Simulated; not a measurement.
Band-structure calculation of TiS₂ (part 2 of 2)

Continued. System: TiS₂ (P-3m1, 3 atoms in the cell). Method: DFT, LDA, PAW with the program's default frozen-core files, scalar-relativistic, no spin polarisation; cutoff 420 eV, 12×12×7 k-mesh, Fermi–Dirac smearing of 0.05 eV. The structure derives from an entry of the Crystallography Open Database. It belongs to a series of runs on one base structure; here: PAW files in place of LAPW.

Geometry of the input (Å; fractional positions):
```
3.4120  0.0000  0.0000
-1.7060  2.9549  0.0000
0.0000  0.0000  5.6950
Ti 0.0000  0.0000  0.0000
S  0.3333  0.6667  0.2500
S  0.6667  0.3333  0.7500
```

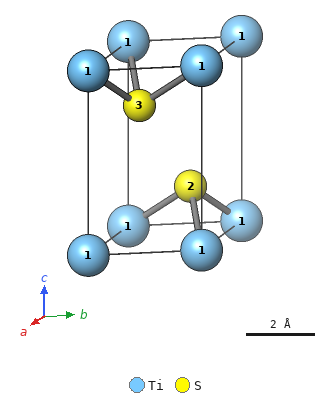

**Figure 1.** The input geometry (ball-and-stick view of the cell of the calculation, seen slightly off an axis; atoms are numbered from 1 in the order of the input). An atom can appear more than once, as a periodic image.

The program's output, continued
```
--- PAW observables at the nuclei: V_zz in 10²¹ V/m², potentials from the cell's mean, atoms counted from 1 ---
  atom   1  Ti V_zz =    -2.189407   η = 0.0000   by run symmetry: allowed
            electrostatic potential = -2524.941918 V   contact ρ = 56420.355009 e/Å³
  atom   2  S  V_zz =    -1.049877   η = 0.0000   by run symmetry: allowed
            electrostatic potential = -1633.927197 V   contact ρ = 19606.684192 e/Å³
  atom   3  S  V_zz =    -1.049877   η = 0.0000   by run symmetry: allowed
            electrostatic potential = -1633.927197 V   contact ρ = 19606.684192 e/Å³
--- Band table (eV; the first three rows and the last of 112) ---
  k-point 0: bands = ["-49.4633", "-26.0035", "-25.9606", "-25.9606", "-6.1480", "-4.4388", "2.1803", "4.8013", "4.8013", "7.5607", "7.6597", "7.6597", "7.9956", "7.9956", "8.3896", "11.0094"]
  k-point 1: bands = ["-49.4633", "-26.0036", "-25.9606", "-25.9606", "-6.0965", "-4.5350", "2.3799", "4.8096", "4.8096", "7.0404", "7.6241", "7.6241", "7.9926", "7.9926", "8.6431", "11.0673"]
  k-point 2: bands = ["-49.4633", "-26.0036", "-25.9606", "-25.9606", "-5.9560", "-4.7711", "2.9179", "4.8287", "4.8287", "6.1189", "7.5473", "7.5473", "7.9847", "7.9847", "8.8878", "11.1977"]
  k-point 111: bands = ["-49.4491", "-26.0531", "-26.0531", "-25.9737", "-4.2370", "-4.2370", "3.1680", "3.1680", "3.6900", "4.5671", "5.3644", "5.3644", "8.6640", "8.9770", "8.9770", "11.1703"]
--- Löwdin populations: 3 sites ---
  site symbol       q [e]
     0     Ti     11.2693
     1      S      6.2878
     2      S      6.2878
  spilling = 0.006463 (of n_electrons = 24.000000)
--- Bader charges: 3 sites ---
  site symbol  charge [e]  shift [e]
     0     Ti      1.6562     0.0008
     1      S     -0.8281     0.0004
     2      S     -0.8281     0.0004
  estimated error of the sums over rays = 5.4e-4 e
```

File dos.tsv
```
# E-E_F[eV]	g_bin_mean(E)[states/eV]	N(E)
# format = dft-dos/2
# fermi_ev = 7.524529
# fermi_mp_grid = 12 12 7
# fermi_mp_shift = 0 0 0
# tetrahedron_fermi_ev = 7.533376
# g_bin_mean(E): the states in a bin one row spacing wide, centred on E, divided by that spacing. States that the method places at a single energy (under output.dos.method: tetrahedron, those of a tetrahedron whose four corners have one energy) are counted whole in the row whose bin holds that energy (on the edge of two bins, in the lower row). The sum of g_bin_mean over a run of rows, times the row spacing, is the number of states from half a spacing under the first of them to half a spacing over the last (a plain sum, not the trapezoid rule).
-14.000000	0.000000e0	8.000000e0
-13.800000	0.000000e0	8.000000e0
-13.600000	1.437820e-1	8.004252e0
-13.400000	4.409028e-1	8.066389e0
-13.200000	6.794165e-1	8.183065e0
-13.000000	7.387083e-1	8.325222e0
-12.800000	8.180909e-1	8.480125e0
-12.600000	9.618861e-1	8.654316e0
-12.400000	1.602332e0	8.897955e0
-12.200000	2.704949e0	9.307839e0
-12.000000	5.102275e0	1.008695e1
-11.800000	6.807656e0	1.132801e1
-11.600000	0.000000e0	1.200000e1
-11.400000	0.000000e0	1.200000e1
-11.200000	0.000000e0	1.200000e1
-11.000000	0.000000e0	1.200000e1
-10.800000	0.000000e0	1.200000e1
-10.600000	0.000000e0	1.200000e1
-10.400000	0.000000e0	1.200000e1
-10.200000	0.000000e0	1.200000e1
-10.000000	0.000000e0	1.200000e1
-9.800000	0.000000e0	1.200000e1
-9.600000	0.000000e0	1.200000e1
-9.400000	0.000000e0	1.200000e1
-9.200000	0.000000e0	1.200000e1
-9.000000	0.000000e0	1.200000e1
-8.800000	0.000000e0	1.200000e1
-8.600000	0.000000e0	1.200000e1
-8.400000	0.000000e0	1.200000e1
-8.200000	0.000000e0	1.200000e1
-8.000000	0.000000e0	1.200000e1
-7.800000	0.000000e0	1.200000e1
-7.600000	0.000000e0	1.200000e1
-7.400000	0.000000e0	1.200000e1
-7.200000	0.000000e0	1.200000e1
-7.000000	0.000000e0	1.200000e1
-6.800000	0.000000e0	1.200000e1
-6.600000	0.000000e0	1.200000e1
-6.400000	0.000000e0	1.200000e1
-6.200000	0.000000e0	1.200000e1
-6.000000	0.000000e0	1.200000e1
-5.800000	0.000000e0	1.200000e1
-5.600000	0.000000e0	1.200000e1
-5.400000	1.723187e-3	1.200000e1
-5.200000	7.300712e-1	1.203567e1
-5.000000	1.271205e0	1.227125e1
-4.800000	1.584917e0	1.254661e1
-4.600000	2.406805e0	1.292575e1
-4.400000	3.997657e0	1.352300e1
-4.200000	2.847045e0	1.433505e1
-4.000000	2.169834e0	1.479458e1
-3.800000	2.024606e0	1.521826e1
-3.600000	1.252733e0	1.552363e1
-3.400000	2.201245e0	1.587264e1
-3.200000	2.141666e0	1.631620e1
-3.000000	2.781752e0	1.676389e1
-2.800000	5.938165e0	1.751804e1
-2.600000	6.314353e0	1.911028e1
-2.400000	2.395110e0	1.978236e1
-2.200000	2.720018e0	2.029726e1
-2.000000	2.371822e0	2.078478e1
-1.800000	2.691199e0	2.129480e1
-1.600000	2.915656e0	2.185494e1
-1.400000	2.912874e0	2.244187e1
-1.200000	2.152449e0	2.298433e1
-1.000000	1.337836e0	2.330524e1
-0.800000	1.069285e0	2.354686e1
-0.600000	7.555253e-1	2.372747e1
-0.400000	5.616575e-1	2.385579e1
-0.200000	3.458664e-1	2.395051e1
0.000000	2.686900e-1	2.399790e1
0.200000	9.636091e-1	2.410115e1
0.400000	1.829303e0	2.438969e1
0.600000	3.587959e0	2.487207e1
0.800000	2.385401e0	2.558921e1
1.000000	1.750803e0	2.597632e1
1.200000	1.341377e0	2.623053e1
1.400000	4.317068e0	2.670422e1
1.600000	5.913180e0	2.809637e1
1.800000	6.213088e0	2.911377e1
2.000000	1.536445e0	2.994885e1
2.200000	0.000000e0	3.000000e1
2.400000	0.000000e0	3.000000e1
2.600000	0.000000e0	3.000000e1
2.800000	8.496986e-1	3.001183e1
3.000000	3.399715e0	3.048903e1
3.200000	3.365052e0	3.122728e1
3.400000	1.696602e0	3.172979e1
3.600000	6.426674e-1	3.194555e1
3.800000	4.626550e-2	3.200000e1
4.000000	0.000000e0	3.200000e1
4.200000	0.000000e0	3.200000e1
4.400000	0.000000e0	3.200000e1
4.600000	0.000000e0	3.200000e1
4.800000	0.000000e0	3.200000e1
5.000000	0.000000e0	3.200000e1
5.200000	0.000000e0	3.200000e1
5.400000	0.000000e0	3.200000e1
5.600000	0.000000e0	3.200000e1
5.800000	0.000000e0	3.200000e1
6.000000	0.000000e0	3.200000e1
6.200000	0.000000e0	3.200000e1
6.400000	0.000000e0	3.200000e1
6.600000	0.000000e0	3.200000e1
6.800000	0.000000e0	3.200000e1
7.000000	0.000000e0	3.200000e1
7.200000	0.000000e0	3.200000e1
7.400000	0.000000e0	3.200000e1
7.600000	0.000000e0	3.200000e1
7.800000	0.000000e0	3.200000e1
8.000000	0.000000e0	3.200000e1
```

File rho_z.tsv
```
# z_ang	rho[e/angstrom^3]
# format = dft-planar-average/11
# lattice	3.412000573	0.000000000	0.000000000
# lattice	-1.706000286	2.954879174	0.000000000
# lattice	0.000000000	0.000000000	5.695000000
# sites	3
# site	22	0.000000000	0.000000000	0.000000000
# site	16	0.000000000	1.969919449	1.423750000
# site	16	1.706000286	0.984959725	4.271250000
0.000000	1.130104e0
0.142375	1.079420e0
0.284750	9.322629e-1
0.427125	7.262432e-1
0.569500	5.407276e-1
0.711875	4.395195e-1
0.854250	4.179132e-1
0.996625	4.250183e-1
1.139000	4.244439e-1
1.281375	4.110257e-1
1.423750	3.939204e-1
1.566125	3.796762e-1
1.708500	3.620246e-1
1.850875	3.291236e-1
1.993250	2.771309e-1
2.135625	2.150746e-1
2.278000	1.566651e-1
2.420375	1.111685e-1
2.562750	8.069073e-2
2.705125	6.365745e-2
2.847500	5.819135e-2
2.989875	6.365745e-2
3.132250	8.069073e-2
3.274625	1.111685e-1
3.417000	1.566651e-1
3.559375	2.150746e-1
3.701750	2.771309e-1
3.844125	3.291236e-1
3.986500	3.620246e-1
4.128875	3.796762e-1
4.271250	3.939204e-1
4.413625	4.110257e-1
4.556000	4.244439e-1
4.698375	4.250183e-1
4.840750	4.179132e-1
4.983125	4.395195e-1
5.125500	5.407276e-1
5.267875	7.262432e-1
5.410250	9.322629e-1
5.552625	1.079420e0
```

File v_z.tsv
```
# z_ang	v_es[eV]	v_tot[eV]
# format = dft-planar-average/11
# xc	lda
# density_cutoff_ev	1680
# datasets	Ti=:simpson_from_first_knot:soft:shift=-1856575	S=:simpson_from_first_knot:soft:shift=-1176600
# lattice	3.412000573	0.000000000	0.000000000
# lattice	-1.706000286	2.954879174	0.000000000
# lattice	0.000000000	0.000000000	5.695000000
# sites	3
# site	22	0.000000000	0.000000000	0.000000000
# site	16	0.000000000	1.969919449	1.423750000
# site	16	1.706000286	0.984959725	4.271250000
0.000000	-1.577150e0	-1.355321e1
0.142375	-1.333619e0	-1.330476e1
0.284750	-6.650782e-1	-1.260142e1
0.427125	2.792296e-1	-1.156757e1
0.569500	1.226256e0	-1.049201e1
0.711875	1.726387e0	-9.880186e0
0.854250	1.651880e0	-9.921915e0
0.996625	1.272152e0	-1.039802e1
1.139000	9.853794e-1	-1.088256e1
1.281375	1.026583e0	-1.099250e1
1.423750	1.322428e0	-1.063848e1
1.566125	1.853555e0	-9.767832e0
1.708500	2.749641e0	-8.296479e0
1.850875	4.243337e0	-6.109647e0
1.993250	6.370267e0	-3.265062e0
2.135625	8.656078e0	-2.502483e-1
2.278000	1.044486e1	2.265892e0
2.420375	1.154537e1	4.030258e0
2.562750	1.219216e1	5.209571e0
2.705125	1.253974e1	5.901953e0
2.847500	1.264661e1	6.128466e0
2.989875	1.253974e1	5.901953e0
3.132250	1.219216e1	5.209571e0
3.274625	1.154537e1	4.030258e0
3.417000	1.044486e1	2.265892e0
3.559375	8.656078e0	-2.502483e-1
3.701750	6.370267e0	-3.265062e0
3.844125	4.243337e0	-6.109647e0
3.986500	2.749641e0	-8.296479e0
4.128875	1.853555e0	-9.767832e0
4.271250	1.322428e0	-1.063848e1
4.413625	1.026583e0	-1.099250e1
4.556000	9.853794e-1	-1.088256e1
4.698375	1.272152e0	-1.039802e1
4.840750	1.651880e0	-9.921915e0
4.983125	1.726387e0	-9.880186e0
5.125500	1.226256e0	-1.049201e1
5.267875	2.792296e-1	-1.156757e1
5.410250	-6.650782e-1	-1.260142e1
5.552625	-1.333619e0	-1.330476e1
```

Summary

- outcome: converged
- space group (tolerance 0.01 Å): P-3m1 (164)
- electrons treated: 24
- free energy: −4193.4079 eV
- Fermi energy: 7.525 eV
- pressure: −6.28 GPa
- field gradient V_zz (10²¹ V/m²): Ti −2.19, S −1.05, S −1.05
- electronic character: metal
- largest force (length of the vector): 0.440 eV/Å
- hardware: 1 thread of Arm Neoverse V1, 112 GiB of memory available, shared host
- wall time: 32 s
- peak memory: 0.39 GiB

The cell is under a tension of 6.3 GPa at this level, so it is not at its volume of zero pressure.
